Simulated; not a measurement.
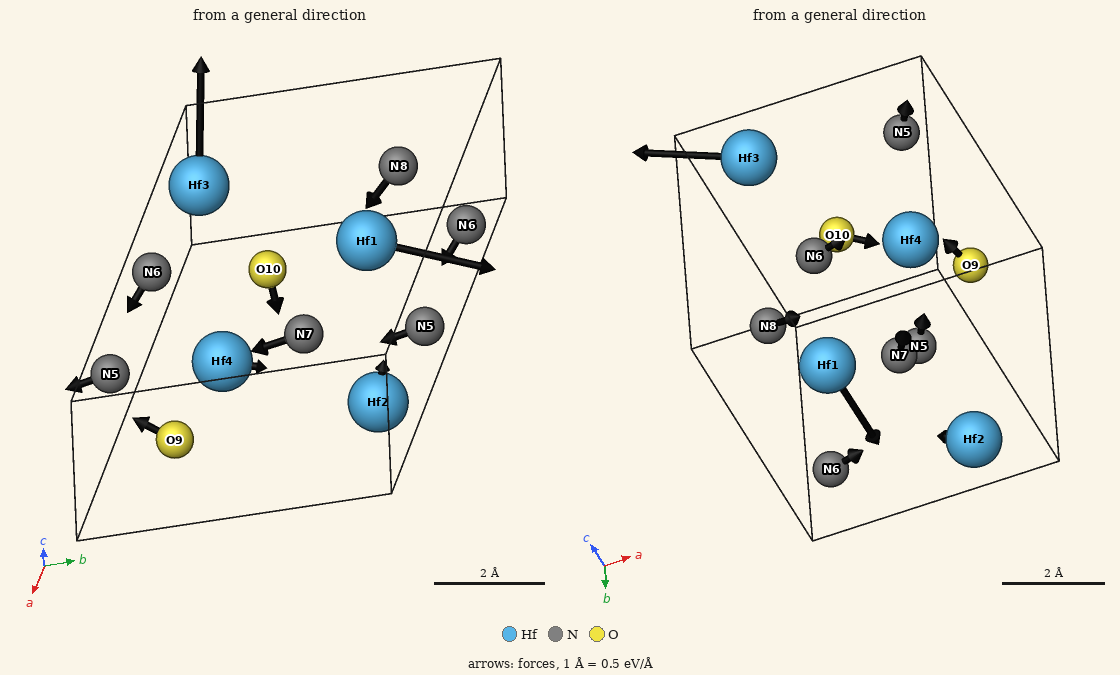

A spheres-only rendering, viewed from two general directions. The edges of the cell (the run's own, in a reduced setting) are marked. The arrows are the computed forces on the atoms.

System: Hf$_{2}$N$_{2}$O. Electronic-structure method: DFT r2SCAN, scalar-relativistic, plane waves, PAW. Parameters: a basis cut at 500 eV, k-points about 0.22 Å⁻¹ apart, Gaussian smearing of 0.05 eV, no spin polarisation.

> Judging by the arrows, is the geometry relaxed?

No. The atoms still feel forces of up to about 0.95 eV/Å, far above a usual threshold of 0.01 to 0.03 eV/Å.

> Which atom is pushed hardest?

Hf1 and Hf3, about 0.95 eV/Å.

Its origin is a structure listed in the Materials Project. The cell was then strained or its atoms displaced on purpose. It went into a calculation with the program.

Timing: the r2SCAN single point behind this (10 atoms in its input) took 88 s of wall time on 2 threads of Intel Xeon at 2.7 GHz, with a peak memory of 1.3 GiB. The host was shared, so the time is rough. The program was a development build.
